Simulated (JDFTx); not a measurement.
## Single-point calculation at one volume of an equation of state of Si

- system: Si (P6₃/mmc, 4 atoms in the cell)
- method: Kohn-Sham DFT of a periodic cell, PBEsol, PseudoDojo-SR-PBEsol-0.4.1-standard, no spin polarisation (JDFTx 1.7.0 (patched build))

The structure derives from a Materials Project entry. It belongs to a series of runs on one base structure; here: volume scaled by 1.0.

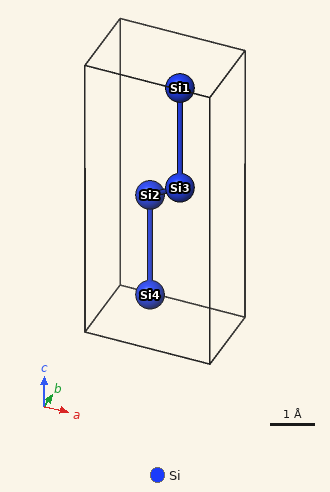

The input geometry (ball-and-stick view of the cell of the calculation, seen slightly off an axis; atoms are numbered from 1 in the order of the input). An atom can appear more than once, as a periodic image. Near neighbours in the periodic cell (some may lie outside the picture): Si has 4 Si at 2.35 to 2.37 Å.

## Summary

```csv
quantity,value
outcome,converged
space group (tolerance 0.01 Å),P6₃/mmc (194)
electrons treated,16
free energy,−431.6374 eV
Fermi energy,6.521 eV
gap on the k-point mesh,0.30 eV
pressure,−0.57 GPa
largest force (length of the vector),0.009 eV/Å
hardware,"1 thread of Intel Xeon @ 2.70GHz, 189 GiB of memory available, shared host"
wall time,35 s
peak memory,0.14 GiB
```

## Input
```
lattice \
    7.2401406968    -3.6200703485     0.0000000000 \
    0.0000000000     6.2701457705     0.0000000000 \
    0.0000000000     0.0000000000    11.9669212312
coords-type Lattice
ion Si     0.6666666667     0.3333333333     0.9369905000 1
ion Si     0.3333333333     0.6666666667     0.4369905000 1
ion Si     0.6666666667     0.3333333333     0.5630095000 1
ion Si     0.3333333333     0.6666666667     0.0630095000 1

ion-species pseudo/Si.upf
elec-cutoff 18 144
elec-ex-corr gga-PBEsol
kpoint-folding 8 8 4
elec-smearing Fermi 0.0018374661
elec-n-bands 14
electronic-SCF nIterations 100 energyDiffThreshold 1e-09
electronic-minimize nIterations 30 energyDiffThreshold 1e-7
forces-output-coords Cartesian

dump-name run.$VAR
dump End Ecomponents EigStats BandEigs Kpoints Forces Stress
```

Launched with:
```bash
jdftx -c 1 -i Si.in -o Si.out
```

## Log
```
*************** JDFTx 1.7.0 (patched build) ***************

Input parsed successfully to the following command list (including defaults):
[... the input with its defaults ...]

---------- Setting up symmetries ----------

Found 24 point-group symmetries of the bravais lattice
Found 24 space-group symmetries with basis
Applied RMS atom displacement 4.1801e-10 bohrs to make symmetries exact.

---------- Initializing the Grid ----------
R =
[      7.24014     -3.62007            0  ]
[            0      6.27015            0  ]
[            0            0      11.9669  ]
unit cell volume = 543.259
G =
[   0.867826    0.50104         -0  ]
[          0    1.00208          0  ]
[          0         -0   0.525046  ]
Minimum fftbox size, Smin = [  40  40  68  ]
Chosen fftbox size, S = [  40  40  70  ]

---------- Initializing tighter grid for wavefunction operations ----------
R =
[      7.24014     -3.62007            0  ]
[            0      6.27015            0  ]
[            0            0      11.9669  ]
unit cell volume = 543.259
G =
[   0.867826    0.50104         -0  ]
[          0    1.00208          0  ]
[          0         -0   0.525046  ]
Minimum fftbox size, Smin = [  28  28  48  ]
Chosen fftbox size, S = [  28  28  48  ]

---------- Exchange Correlation functional ----------
Initalized PBEsol GGA exchange.
Initalized PBEsol GGA correlation.

---------- Setting up pseudopotentials ----------
Width of ionic core gaussian charges (only for fluid interactions / plotting) set to 0

Reading pseudopotential file 'pseudo/Si.upf':
  'Si' pseudopotential, 'PBESOL' functional
  Generated using ONCVPSP code by D. R. Hamann
  4 valence electrons, 2 orbitals, 6 projectors, 1001 radial grid points, with lMax = 2
    3S    l: 0   occupation:  2.0   eigenvalue: -0.395742
    3P    l: 1   occupation:  2.0   eigenvalue: -0.149099
  Core radius for overlap checks: 1.86 bohrs.

Initialized 1 species with 4 total atoms.

Folded 1 k-points by 8x8x4 to 256 k-points.

---------- Setting up k-points, bands, fillings ----------
Reduced to 30 k-points under symmetry.
Computing the number of bands and number of electrons
Calculating initial fillings.
nElectrons:  16.000000   nBands: 14   nStates: 30

----- Setting up reduced wavefunction bases (one per k-point) -----
average nbasis = 1982.137 , ideal nbasis = 1981.572

---------- Setting up ewald sum ----------
Optimum gaussian width for ewald sums = 2.583662 bohr.
Real space sum over 1089 unit cells with max indices [  5  5  4  ]
Reciprocal space sum over 2873 terms with max indices [  6  6  8  ]

---------- Allocating electronic variables ----------
Initializing wave functions:  linear combination of atomic orbitals
Si pseudo-atom occupations:   s ( 2 )  p ( 2 )
	FillingsUpdate:  mu: +0.272054830  nElectrons: 16.000000
LCAOMinimize: Iter:   0  F: -15.7368542675237091  |grad|_K:  5.953e-05  alpha:  1.000e+00
	FillingsUpdate:  mu: +0.271927797  nElectrons: 16.000000
LCAOMinimize: Iter:   1  F: -15.7368684807175558  |grad|_K:  3.634e-06  alpha:  9.247e-01  linmin:  1.367e-02  cgtest: -2.990e-02
	FillingsUpdate:  mu: +0.271926740  nElectrons: 16.000000
LCAOMinimize: Iter:   2  F: -15.7368685304361211  |grad|_K:  1.884e-07  alpha:  8.706e-01  linmin:  1.289e-03  cgtest:  5.030e-02
	FillingsUpdate:  mu: +0.271927103  nElectrons: 16.000000
LCAOMinimize: Iter:   3  F: -15.7368685305832443  |grad|_K:  5.480e-09  alpha:  9.555e-01  linmin: -1.066e-02  cgtest:  2.886e-02
LCAOMinimize: Converged (|Delta F|<1.000000e-06 for 2 iters).

-------- Electronic minimization -----------
Will mix electronic density at each iteration.
	FillingsUpdate:  mu: +0.271927103  nElectrons: 16.000000
	FillingsUpdate:  mu: +0.231810984  nElectrons: 16.000000
SCF: Cycle:  0   F: -15.857306532219191   dF: -1.204e-01   |Residual|: 8.809e-02   |deigs|: 4.907e-02
	FillingsUpdate:  mu: +0.233650016  nElectrons: 16.000000
SCF: Cycle:  1   F: -15.861225364258486   dF: -3.919e-03   |Residual|: 5.239e-02   |deigs|: 4.399e-03
	FillingsUpdate:  mu: +0.239938995  nElectrons: 16.000000
SCF: Cycle:  2   F: -15.862335958494707   dF: -1.111e-03   |Residual|: 1.036e-02   |deigs|: 6.435e-03
	FillingsUpdate:  mu: +0.238850660  nElectrons: 16.000000
SCF: Cycle:  3   F: -15.862367633925055   dF: -3.168e-05   |Residual|: 4.641e-03   |deigs|: 2.543e-03
	FillingsUpdate:  mu: +0.239556228  nElectrons: 16.000000
SCF: Cycle:  4   F: -15.862380077787655   dF: -1.244e-05   |Residual|: 6.733e-04   |deigs|: 6.549e-04
	FillingsUpdate:  mu: +0.239700996  nElectrons: 16.000000
SCF: Cycle:  5   F: -15.862381549841841   dF: -1.472e-06   |Residual|: 4.558e-04   |deigs|: 1.882e-04
	FillingsUpdate:  mu: +0.239641304  nElectrons: 16.000000
SCF: Cycle:  6   F: -15.862382111740491   dF: -5.619e-07   |Residual|: 1.139e-04   |deigs|: 1.762e-04
	FillingsUpdate:  mu: +0.239659418  nElectrons: 16.000000
SCF: Cycle:  7   F: -15.862382323373376   dF: -2.116e-07   |Residual|: 4.378e-05   |deigs|: 1.559e-04
	FillingsUpdate:  mu: +0.239656723  nElectrons: 16.000000
SCF: Cycle:  8   F: -15.862382411622686   dF: -8.825e-08   |Residual|: 2.116e-05   |deigs|: 1.414e-04
	FillingsUpdate:  mu: +0.239654745  nElectrons: 16.000000
SCF: Cycle:  9   F: -15.862382446772846   dF: -3.515e-08   |Residual|: 8.748e-06   |deigs|: 1.277e-04
	FillingsUpdate:  mu: +0.239654119  nElectrons: 16.000000
SCF: Cycle: 10   F: -15.862382463003842   dF: -1.623e-08   |Residual|: 2.709e-06   |deigs|: 1.121e-04
	FillingsUpdate:  mu: +0.239654223  nElectrons: 16.000000
SCF: Cycle: 11   F: -15.862382468986851   dF: -5.983e-09   |Residual|: 5.173e-06   |deigs|: 1.024e-04
	FillingsUpdate:  mu: +0.239654355  nElectrons: 16.000000
SCF: Cycle: 12   F: -15.862382472131157   dF: -3.144e-09   |Residual|: 5.268e-06   |deigs|: 1.254e-04
	FillingsUpdate:  mu: +0.239654328  nElectrons: 16.000000
SCF: Cycle: 13   F: -15.862382473084113   dF: -9.530e-10   |Residual|: 5.113e-06   |deigs|: 8.261e-05
	FillingsUpdate:  mu: +0.239654268  nElectrons: 16.000000
SCF: Cycle: 14   F: -15.862382473624802   dF: -5.407e-10   |Residual|: 4.882e-06   |deigs|: 6.634e-05
SCF: Converged (|Delta E|<1.000000e-09 for 2 iters).

Setting wave functions to eigenvectors of Hamiltonian

# Stress tensor in Cartesian coordinates [Eh/a0^3]:
[  1.90704e-05            0            0  ]
[            0  1.90704e-05            0  ]
[            0            0  1.96001e-05  ]

# Ionic positions in lattice coordinates:
ion Si   0.666666666666667   0.333333333333333   0.936990500000000 1
ion Si   0.333333333333333   0.666666666666667   0.436990500000000 1
ion Si   0.666666666666667   0.333333333333333   0.563009500000000 1
ion Si   0.333333333333333   0.666666666666667   0.063009500000000 1

# Forces in Cartesian coordinates:
force Si  -0.000000000000000  -0.000000000000000   0.000171917363114 1
force Si   0.000000000000000  -0.000000000000000   0.000171917363114 1
force Si  -0.000000000000000   0.000000000000000  -0.000171917363114 1
force Si   0.000000000000000   0.000000000000000  -0.000171917363114 1

# Energy components:
   Eewald =      -16.7450768357267918
       EH =        1.1004584852691977
     Eloc =       -3.7216715193790177
      Enl =        2.4766932602816443
      Exc =       -6.1428350144756738
 Exc_core =        1.0620996797421141
       KE =        6.1079642580912656
-------------------------------------
     Etot =      -15.8623676861972633
       TS =        0.0000147874275383
-------------------------------------
        F =      -15.8623824736248018

IonicMinimize: Iter:   0  F: -15.862382473624802  |grad|_K:  9.926e-05
IonicMinimize: Converged (|grad|_K<1.000000e-04).

#--- Lowdin population analysis ---
# oxidation-state Si +0.035 +0.035 +0.035 +0.035

Dumping 'run.eigStats' ...
	eMin: -0.214758 at state 0 ( [ +0.000000 +0.000000 +0.000000 ] spin 0 )
	HOMO: +0.234579 at state 0 ( [ +0.000000 +0.000000 +0.000000 ] spin 0 )
	mu  : +0.239654
	LUMO: +0.245709 at state 12 ( [ +0.000000 +0.500000 +0.000000 ] spin 0 )
	eMax: +0.467968 at state 22 ( [ +0.125000 +0.375000 +0.250000 ] spin 0 )
	HOMO-LUMO gap: +0.011131
	Optical gap  : +0.034686 at state 0 ( [ +0.000000 +0.000000 +0.000000 ] spin 0 )
Done!
```
